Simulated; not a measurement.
```
CELL_PARAMETERS angstrom
3.09197 0.00000 0.00000
-1.54598 2.67772 0.00000
0.00000 0.00000 4.83716
ATOMIC_POSITIONS crystal
Ta 0.33333 0.66667 0.25471
Ta 0.66667 0.33333 0.74529
N 0.00000 0.00000 0.00000
```

Space group P-3m1; a cell that goes back to a database of computed crystals (as listed there, or changed since), not necessarily the ambient phase.

Theory: Kohn-Sham DFT of a periodic cell, r2SCAN, built-in PAW.

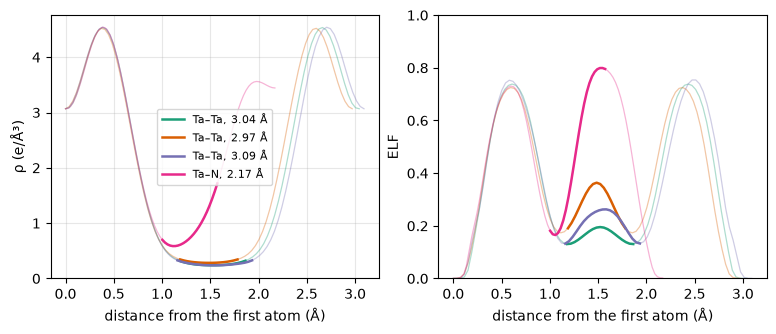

Ta$_{2}$N. Valence pseudo-density and electron localisation function along straight lines between neighbouring atoms. Thin, pale parts lie inside the atomic spheres.

In a PAW calculation such maps are meaningful between the atoms, not at the nuclei.

> What can be read from the curves?

Ta–Ta (3.04 Å): ρ is about 0.24 e/Å³ halfway; the ELF is about 0.20 at the midpoint: no shared electron pair shows on this line.
Ta–Ta (2.97 Å): ρ is about 0.28 e/Å³ halfway; the ELF is about 0.35 at the midpoint.
Ta–Ta (3.09 Å): ρ at the midpoint is about 0.24 e/Å³; the ELF is about 0.25 at the midpoint: no shared electron pair shows on this line.
Ta–N (2.17 Å): the density is about 0.59 e/Å³ at the midpoint; the ELF peaks at about 0.80 in the valence shell of N, 0.6 Å from its nucleus, and drops to about 0.15 between the two atoms; no localised pair shows between them.

The r2SCAN single point behind this (3 atoms in its input) took 3.9 s of wall time on 2 threads of AMD EPYC 7R13 (Zen 3), with a peak memory of 0.49 GiB. Command: `dft run input.yaml --threads 2 --pin off --max-ram 5632MiB --backend cpu --events-out ev --progress --plain --runs-dir out`. The host was shared, and the program was a development build.
